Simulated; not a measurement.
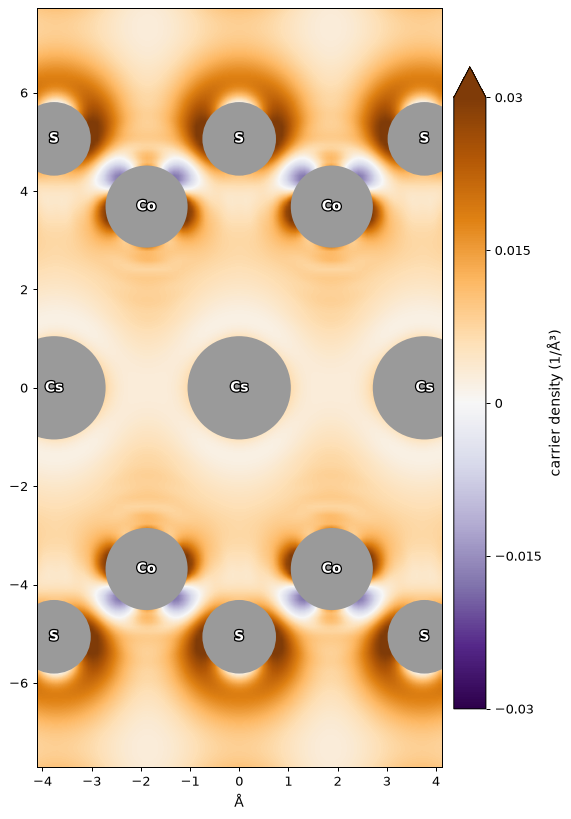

The picture shows: CsCo$_{2}$S$_{2}$. Where the hole sits when 0.25 electron is taken from the 5-atom cell of the calculation (uniform compensating background, atoms fixed); the change of density for each carrier, counted positive where the carrier is: a map on the (010) plane of the conventional cell, with grey discs over the atomic cores. Cores are masked to 1.0 Å (Cs), 0.8 Å (Co) and 0.7 Å (S).

Space group I4/mmm; not relaxed (largest force 0.7 eV/Å); spin-polarised. The cell comes from a database of computed structures, not from a measurement.

All numbers below come from DFT PBE, scalar-relativistic, plane waves, PAW.

Core electrons are frozen (PAW), so the fields are smoothed inside the atomic spheres.

Q: Where does the doped charge go?

A: Summed over atomic cells sized by the Bader volumes, the hole divides as S about 60 %, Co about 20 % and Cs about 20 %; the most favoured element is S, which fills 45 % of the volume. Over the whole cell, outside the cores, it is densest at the edge of the masked core of S. The counter-flow of charge adds up to under 0.1 e for each carrier. These are shares of the net change, screening included; the states that take the carrier can be more concentrated. The cell's moment goes from 4.16 to 3.83 μB.

Time and hardware: of two timed runs behind this (inputs of 5 atoms), the shorter took 77 s of wall time and the longer 82 s, on 2 threads of Arm Neoverse N1. Launch command: `dft run input.yaml --threads 2 --pin off --max-ram 4096MiB --backend cpu --events-out ev --progress --plain --runs-dir out`. The hosts were shared, and the program was a development build.
